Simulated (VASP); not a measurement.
**Electronic-structure run, with input and output: CaB6 (part 1 of 2)**

System: CaB6 (Pm-3m, 7 atoms in the cell).
Method: Kohn-Sham DFT of a periodic cell, LDA, VASP PAW LDA potentials, recommended, no spin polarisation (VASP 6.6.1).

The structure derives from an entry of the Crystallography Open Database.

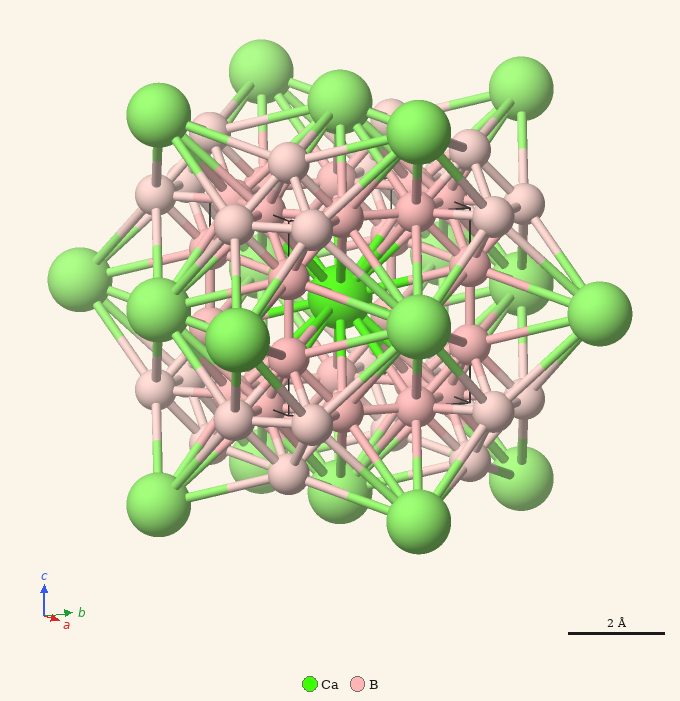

**Figure 1.** The structure as given in the input (ball-and-stick view of the cell of the calculation, seen at an oblique angle; neighbours outside the cell are drawn fainter). An atom can appear more than once, as a periodic image.

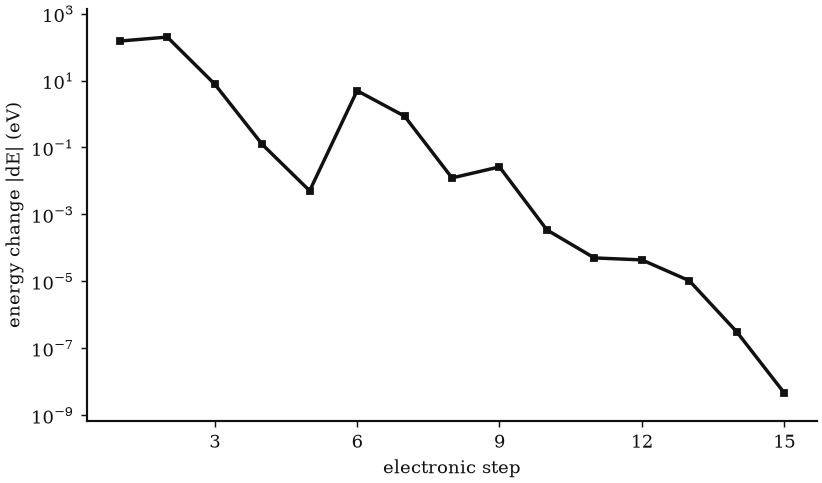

**Figure 2.** Convergence of the self-consistent field: energy change |dE| against the electronic step. It takes 15 electronic steps. The density is held fixed in the first few steps, and dE rises again when its update begins.

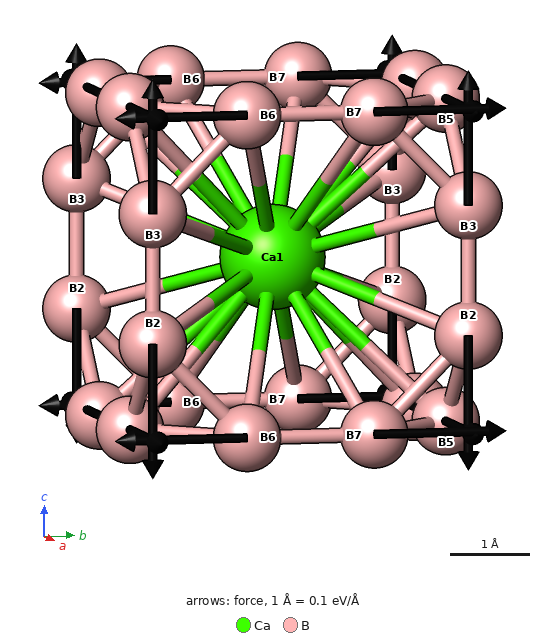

**Figure 3.** Forces on the atoms as black arrows (ball-and-stick view of the cell of the calculation, seen slightly off an axis; atoms are numbered from 1 in the order of the input). The largest act on all 6 B atoms (0.17 eV/Å). The geometry is not a stationary point of this energy.

The input that produced these results follows, with the program's output.

INCAR:
```
SYSTEM = CaB6
ALGO     = Normal         ! electronic algorithm
EDIFF    = 1E-7           ! SCF threshold, eV
ENCUT    = 520            ! plane-wave cutoff, eV
GGA      = CA             ! functional
ISIF     = 2              ! what is computed and relaxed
ISMEAR   = 1              ! smearing method
KPAR     = 2            
LASPH    = .TRUE.         ! aspherical terms in the spheres
LCHARG   = .FALSE.        ! write CHGCAR
LREAL    = .FALSE.        ! projectors in reciprocal space
LWAVE    = .FALSE.        ! write WAVECAR
NELM     = 80             ! most SCF steps
PREC     = Accurate       ! precision mode
SIGMA    = 0.1            ! smearing width, eV
```

KPOINTS:
```
k-points
0
G
  10 10 10
  0 0 0
```

KPOINTS_OPT:
```
explicit points
188
Reciprocal
 0.0000000000  0.0000000000  0.0000000000 1
 0.0000000000  0.0263157895  0.0000000000 1
 0.0000000000  0.0526315789  0.0000000000 1
 0.0000000000  0.0789473684  0.0000000000 1
 0.0000000000  0.1052631579  0.0000000000 1
 0.0000000000  0.1315789474  0.0000000000 1
 0.0000000000  0.1578947368  0.0000000000 1
 0.0000000000  0.1842105263  0.0000000000 1
 0.0000000000  0.2105263158  0.0000000000 1
 0.0000000000  0.2368421053  0.0000000000 1
 0.0000000000  0.2631578947  0.0000000000 1
 0.0000000000  0.2894736842  0.0000000000 1
 0.0000000000  0.3157894737  0.0000000000 1
 0.0000000000  0.3421052632  0.0000000000 1
 0.0000000000  0.3684210526  0.0000000000 1
 0.0000000000  0.3947368421  0.0000000000 1
 0.0000000000  0.4210526316  0.0000000000 1
 0.0000000000  0.4473684211  0.0000000000 1
 0.0000000000  0.4736842105  0.0000000000 1
 0.0000000000  0.5000000000  0.0000000000 1
 0.0000000000  0.5000000000  0.0000000000 1
 0.0263157895  0.5000000000  0.0000000000 1
 0.0526315789  0.5000000000  0.0000000000 1
 0.0789473684  0.5000000000  0.0000000000 1
 0.1052631579  0.5000000000  0.0000000000 1
 0.1315789474  0.5000000000  0.0000000000 1
 0.1578947368  0.5000000000  0.0000000000 1
 0.1842105263  0.5000000000  0.0000000000 1
 0.2105263158  0.5000000000  0.0000000000 1
 0.2368421053  0.5000000000  0.0000000000 1
 0.2631578947  0.5000000000  0.0000000000 1
 0.2894736842  0.5000000000  0.0000000000 1
 0.3157894737  0.5000000000  0.0000000000 1
 0.3421052632  0.5000000000  0.0000000000 1
 0.3684210526  0.5000000000  0.0000000000 1
 0.3947368421  0.5000000000  0.0000000000 1
 0.4210526316  0.5000000000  0.0000000000 1
 0.4473684211  0.5000000000  0.0000000000 1
 0.4736842105  0.5000000000  0.0000000000 1
 0.5000000000  0.5000000000  0.0000000000 1
 0.5000000000  0.5000000000  0.0000000000 1
 0.4736842105  0.4736842105  0.0000000000 1
 0.4473684211  0.4473684211  0.0000000000 1
 0.4210526316  0.4210526316  0.0000000000 1
 0.3947368421  0.3947368421  0.0000000000 1
 0.3684210526  0.3684210526  0.0000000000 1
 0.3421052632  0.3421052632  0.0000000000 1
 0.3157894737  0.3157894737  0.0000000000 1
 0.2894736842  0.2894736842  0.0000000000 1
 0.2631578947  0.2631578947  0.0000000000 1
 0.2368421053  0.2368421053  0.0000000000 1
 0.2105263158  0.2105263158  0.0000000000 1
 0.1842105263  0.1842105263  0.0000000000 1
 0.1578947368  0.1578947368  0.0000000000 1
 0.1315789474  0.1315789474  0.0000000000 1
 0.1052631579  0.1052631579  0.0000000000 1
 0.0789473684  0.0789473684  0.0000000000 1
 0.0526315789  0.0526315789  0.0000000000 1
 0.0263157895  0.0263157895  0.0000000000 1
 0.0000000000  0.0000000000  0.0000000000 1
 0.0000000000  0.0000000000  0.0000000000 1
 0.0263157895  0.0263157895  0.0263157895 1
 0.0526315789  0.0526315789  0.0526315789 1
 0.0789473684  0.0789473684  0.0789473684 1
 0.1052631579  0.1052631579  0.1052631579 1
 0.1315789474  0.1315789474  0.1315789474 1
 0.1578947368  0.1578947368  0.1578947368 1
 0.1842105263  0.1842105263  0.1842105263 1
 0.2105263158  0.2105263158  0.2105263158 1
 0.2368421053  0.2368421053  0.2368421053 1
 0.2631578947  0.2631578947  0.2631578947 1
 0.2894736842  0.2894736842  0.2894736842 1
 0.3157894737  0.3157894737  0.3157894737 1
 0.3421052632  0.3421052632  0.3421052632 1
 0.3684210526  0.3684210526  0.3684210526 1
 0.3947368421  0.3947368421  0.3947368421 1
 0.4210526316  0.4210526316  0.4210526316 1
 0.4473684211  0.4473684211  0.4473684211 1
 0.4736842105  0.4736842105  0.4736842105 1
 0.5000000000  0.5000000000  0.5000000000 1
 0.5000000000  0.5000000000  0.5000000000 1
 0.4736842105  0.5000000000  0.4736842105 1
 0.4473684211  0.5000000000  0.4473684211 1
 0.4210526316  0.5000000000  0.4210526316 1
 0.3947368421  0.5000000000  0.3947368421 1
 0.3684210526  0.5000000000  0.3684210526 1
 0.3421052632  0.5000000000  0.3421052632 1
 0.3157894737  0.5000000000  0.3157894737 1
 0.2894736842  0.5000000000  0.2894736842 1
 0.2631578947  0.5000000000  0.2631578947 1
 0.2368421053  0.5000000000  0.2368421053 1
 0.2105263158  0.5000000000  0.2105263158 1
 0.1842105263  0.5000000000  0.1842105263 1
 0.1578947368  0.5000000000  0.1578947368 1
 0.1315789474  0.5000000000  0.1315789474 1
 0.1052631579  0.5000000000  0.1052631579 1
 0.0789473684  0.5000000000  0.0789473684 1
 0.0526315789  0.5000000000  0.0526315789 1
 0.0263157895  0.5000000000  0.0263157895 1
 0.0000000000  0.5000000000  0.0000000000 1
 0.5000000000  0.5000000000  0.0000000000 1
 0.5000000000  0.5000000000  0.0263157895 1
 0.5000000000  0.5000000000  0.0526315789 1
 0.5000000000  0.5000000000  0.0789473684 1
 0.5000000000  0.5000000000  0.1052631579 1
 0.5000000000  0.5000000000  0.1315789474 1
 0.5000000000  0.5000000000  0.1578947368 1
 0.5000000000  0.5000000000  0.1842105263 1
 0.5000000000  0.5000000000  0.2105263158 1
 0.5000000000  0.5000000000  0.2368421053 1
 0.5000000000  0.5000000000  0.2631578947 1
 0.5000000000  0.5000000000  0.2894736842 1
 0.5000000000  0.5000000000  0.3157894737 1
 0.5000000000  0.5000000000  0.3421052632 1
 0.5000000000  0.5000000000  0.3684210526 1
 0.5000000000  0.5000000000  0.3947368421 1
 0.5000000000  0.5000000000  0.4210526316 1
 0.5000000000  0.5000000000  0.4473684211 1
 0.5000000000  0.5000000000  0.4736842105 1
 0.5000000000  0.5000000000  0.5000000000 1
 0.0000000000  0.0000000000  0.0000000000 1
 0.0079163700  0.0000000000  0.0000000000 1
-0.0079163700  0.0000000000  0.0000000000 1
 0.0230894000  0.0000000000  0.0000000000 1
-0.0230894000  0.0000000000  0.0000000000 1
 0.0055977200  0.0055977200  0.0000000000 1
-0.0055977200 -0.0055977200  0.0000000000 1
 0.0163266700  0.0163266700  0.0000000000 1
-0.0163266700 -0.0163266700  0.0000000000 1
 0.0045705200  0.0045705200  0.0045705200 1
-0.0045705200 -0.0045705200 -0.0045705200 1
 0.0133306700  0.0133306700  0.0133306700 1
-0.0133306700 -0.0133306700 -0.0133306700 1
 0.0055977200 -0.0055977200  0.0000000000 1
-0.0055977200  0.0055977200  0.0000000000 1
 0.0163266700 -0.0163266700  0.0000000000 1
-0.0163266700  0.0163266700  0.0000000000 1
 0.5000000000  0.5000000000  0.0000000000 1
 0.5079163700  0.5000000000  0.0000000000 1
 0.4920836300  0.5000000000  0.0000000000 1
 0.5230894000  0.5000000000  0.0000000000 1
 0.4769106000  0.5000000000  0.0000000000 1
 0.5055977200  0.5055977200  0.0000000000 1
 0.4944022800  0.4944022800  0.0000000000 1
 0.5163266700  0.5163266700  0.0000000000 1
 0.4836733300  0.4836733300  0.0000000000 1
 0.5045705200  0.5045705200  0.0045705200 1
 0.4954294800  0.4954294800 -0.0045705200 1
 0.5133306700  0.5133306700  0.0133306700 1
 0.4866693300  0.4866693300 -0.0133306700 1
 0.5055977200  0.4944022800  0.0000000000 1
 0.4944022800  0.5055977200  0.0000000000 1
 0.5163266700  0.4836733300  0.0000000000 1
 0.4836733300  0.5163266700  0.0000000000 1
 0.5000000000  0.5000000000  0.5000000000 1
 0.5079163700  0.5000000000  0.5000000000 1
 0.4920836300  0.5000000000  0.5000000000 1
 0.5230894000  0.5000000000  0.5000000000 1
 0.4769106000  0.5000000000  0.5000000000 1
 0.5055977200  0.5055977200  0.5000000000 1
 0.4944022800  0.4944022800  0.5000000000 1
 0.5163266700  0.5163266700  0.5000000000 1
 0.4836733300  0.4836733300  0.5000000000 1
 0.5045705200  0.5045705200  0.5045705200 1
 0.4954294800  0.4954294800  0.4954294800 1
 0.5133306700  0.5133306700  0.5133306700 1
 0.4866693300  0.4866693300  0.4866693300 1
 0.5055977200  0.4944022800  0.5000000000 1
 0.4944022800  0.5055977200  0.5000000000 1
 0.5163266700  0.4836733300  0.5000000000 1
 0.4836733300  0.5163266700  0.5000000000 1
 0.0000000000  0.5000000000  0.0000000000 1
 0.0079163700  0.5000000000  0.0000000000 1
-0.0079163700  0.5000000000  0.0000000000 1
 0.0230894000  0.5000000000  0.0000000000 1
-0.0230894000  0.5000000000  0.0000000000 1
 0.0055977200  0.5055977200  0.0000000000 1
-0.0055977200  0.4944022800  0.0000000000 1
 0.0163266700  0.5163266700  0.0000000000 1
-0.0163266700  0.4836733300  0.0000000000 1
 0.0045705200  0.5045705200  0.0045705200 1
-0.0045705200  0.4954294800 -0.0045705200 1
 0.0133306700  0.5133306700  0.0133306700 1
-0.0133306700  0.4866693300 -0.0133306700 1
 0.0055977200  0.4944022800  0.0000000000 1
-0.0055977200  0.5055977200  0.0000000000 1
 0.0163266700  0.4836733300  0.0000000000 1
-0.0163266700  0.5163266700  0.0000000000 1
```

POSCAR:
```
CaB6                                    
1.0
    4.1300390163      0.0000000000      0.0000000000
    0.0000000000      4.1300390163      0.0000000000
    0.0000000000      0.0000000000      4.1300390163
  Ca              B             
     1     6
Direct
     0.5000000000000000    0.5000000000000000    0.5000000000000000
     0.0000000000000000    0.0000000000000000    0.2984678719884712
     0.0000000000000000    0.0000000000000000    0.7015321280115288
     0.2984678719884712    0.0000000000000000    0.0000000000000000
     0.7015321280115288    0.0000000000000000    0.0000000000000000
     0.0000000000000000    0.2984678719884712    0.0000000000000000
     0.0000000000000000    0.7015321280115288    0.0000000000000000
```

Run as:
```bash
cat potpaw_LDA.64/Ca_sv/POTCAR potpaw_LDA.64/B/POTCAR > POTCAR
mpirun -np 2 vasp_std > vasp.out
```

OSZICAR:
```
N       E                     dE             d eps       ncg     rms          rms(c)
DAV:   1     0.151294203731E+03    0.15129E+03   -0.13579E+04  2016   0.145E+03
DAV:   2    -0.477268855111E+02   -0.19902E+03   -0.19482E+03  2672   0.336E+02
DAV:   3    -0.555342639897E+02   -0.78074E+01   -0.77890E+01  3598   0.624E+01
DAV:   4    -0.556581134383E+02   -0.12385E+00   -0.12371E+00  2720   0.650E+00
DAV:   5    -0.556631950638E+02   -0.50816E-02   -0.50805E-02  3172   0.907E-01    0.997E+00
DAV:   6    -0.506907525989E+02    0.49724E+01   -0.86203E+00  2674   0.160E+01    0.485E+00
DAV:   7    -0.498288665094E+02    0.86189E+00   -0.55302E+00  2800   0.111E+01    0.131E+00
DAV:   8    -0.498411612267E+02   -0.12295E-01   -0.88147E-01  2912   0.584E+00    0.730E-01
DAV:   9    -0.498148866464E+02    0.26275E-01   -0.10890E-01  2742   0.174E+00    0.158E-01
DAV:  10    -0.498152298171E+02   -0.34317E-03   -0.18901E-02  3392   0.678E-01    0.116E-01
DAV:  11    -0.498151797794E+02    0.50038E-04   -0.82700E-04  2706   0.205E-01    0.597E-02
DAV:  12    -0.498151360348E+02    0.43745E-04   -0.14594E-04  2904   0.855E-02    0.225E-02
DAV:  13    -0.498151255996E+02    0.10435E-04   -0.69916E-05  2736   0.500E-02    0.281E-03
DAV:  14    -0.498151259093E+02   -0.30974E-06   -0.39375E-06  2792   0.143E-02    0.222E-03
DAV:  15    -0.498151259140E+02   -0.46466E-08   -0.16734E-07  2494   0.283E-03
   1 F= -.49815126E+02 E0= -.49815105E+02  d E =-.621778E-04
       N       E                     dE             ncg
DAV:   1     0.224615749827E+03   -0.30561E+05     2016
DAV:   2    -0.100502674691E+05   -0.10275E+05     2562
DAV:   3    -0.105871817271E+05   -0.53691E+03     3526
DAV:   4    -0.105977432876E+05   -0.10562E+02     2752
DAV:   5    -0.105980252673E+05   -0.28198E+00     3136
DAV:   6    -0.105980299126E+05   -0.46453E-02     2926
DAV:   7    -0.105980300376E+05   -0.12502E-03     3072
DAV:   8    -0.105980300400E+05   -0.23865E-05     2812
DAV:   9    -0.105980300401E+05   -0.97145E-07     2110
       N       E                     dE             ncg
DAV:   1     0.182078444057E+03   -0.40566E+05     2016
DAV:   2    -0.101456159388E+05   -0.10328E+05     2630
DAV:   3    -0.106684262254E+05   -0.52281E+03     3446
DAV:   4    -0.106800803380E+05   -0.11654E+02     2926
DAV:   5    -0.106803531658E+05   -0.27283E+00     3282
DAV:   6    -0.106803555429E+05   -0.23770E-02     2966
DAV:   7    -0.106803555915E+05   -0.48588E-04     3264
DAV:   8    -0.106803555919E+05   -0.48182E-06     2814
DAV:   9    -0.106803555920E+05   -0.19139E-07     2382
       N       E                     dE             ncg
DAV:   1     0.160277003704E+03   -0.39066E+05     2016
DAV:   2    -0.100327034578E+05   -0.10193E+05     2566
DAV:   3    -0.106290247894E+05   -0.59632E+03     3470
DAV:   4    -0.106417426686E+05   -0.12718E+02     2908
DAV:   5    -0.106420468599E+05   -0.30419E+00     3152
DAV:   6    -0.106420509679E+05   -0.41080E-02     3052
DAV:   7    -0.106420510291E+05   -0.61223E-04     3268
DAV:   8    -0.106420510298E+05   -0.61875E-06     2896
DAV:   9    -0.106420510298E+05   -0.14312E-07     2464
       N       E                     dE             ncg
DAV:   1     0.309012810714E+05   -0.13248E+05      720
DAV:   2     0.271732972327E+05   -0.37280E+04      876
DAV:   3     0.269716017793E+05   -0.20170E+03     1272
DAV:   4     0.269677259687E+05   -0.38758E+01      896
DAV:   5     0.269675838809E+05   -0.14209E+00     1192
DAV:   6     0.269675824074E+05   -0.14735E-02     1038
DAV:   7     0.269675823773E+05   -0.30129E-04     1220
DAV:   8     0.269675823770E+05   -0.24450E-06     1030
DAV:   9     0.269675823770E+05   -0.54533E-08      932
```

Parts of OUTCAR:
```
SYSTEM = CaB6
   EDIFF = 1E-7
   ENCUT = 520
   GGA = CA
   ISIF = 2
   ISMEAR = 1
   LASPH = .TRUE.
   LREAL = .FALSE.
   NELM = 80
   PREC = Accurate

 ion  position               nearest neighbor table
   1  0.500  0.500  0.500-
   2  0.000  0.000  0.298-   3 1.66   4 1.74   5 1.74   6 1.74   7 1.74
   3  0.000  0.000  0.702-   2 1.66   4 1.74   5 1.74   6 1.74   7 1.74
   4  0.298  0.000  0.000-   5 1.66   3 1.74   2 1.74   6 1.74   7 1.74
   5  0.702  0.000  0.000-   4 1.66   3 1.74   2 1.74   6 1.74   7 1.74
   6  0.000  0.298  0.000-   7 1.66   3 1.74   4 1.74   5 1.74   2 1.74
   7  0.000  0.702  0.000-   6 1.66   3 1.74   4 1.74   5 1.74   2 1.74

  LATTYP: Found a simple cubic cell.
 ALAT       =     4.1300390163

  Lattice vectors:

 A1 = (   4.1300390163,   0.0000000000,   0.0000000000)
 A2 = (   0.0000000000,   4.1300390163,   0.0000000000)
 A3 = (   0.0000000000,   0.0000000000,   4.1300390163)

Analysis of symmetry for initial positions (statically):
=====================================================================
 Subroutine PRICEL returns:
 Original cell was already a primitive cell.

 Routine SETGRP: Setting up the symmetry group for a
 simple cubic supercell.

 Subroutine GETGRP returns: Found 48 space group operations
 (whereof 48 operations were pure point group operations)
 out of a pool of 48 trial point group operations.

The static configuration has the point symmetry O_h .

Analysis of symmetry for dynamics (positions and initial velocities):
=====================================================================
 Subroutine PRICEL returns:
 Original cell was already a primitive cell.
```

Time and hardware: the LDA band structure behind this (7 atoms in its input) took 57 s on 2 MPI ranks of Intel Xeon Platinum 8375C (Ice Lake). The host was shared, so the time is rough.
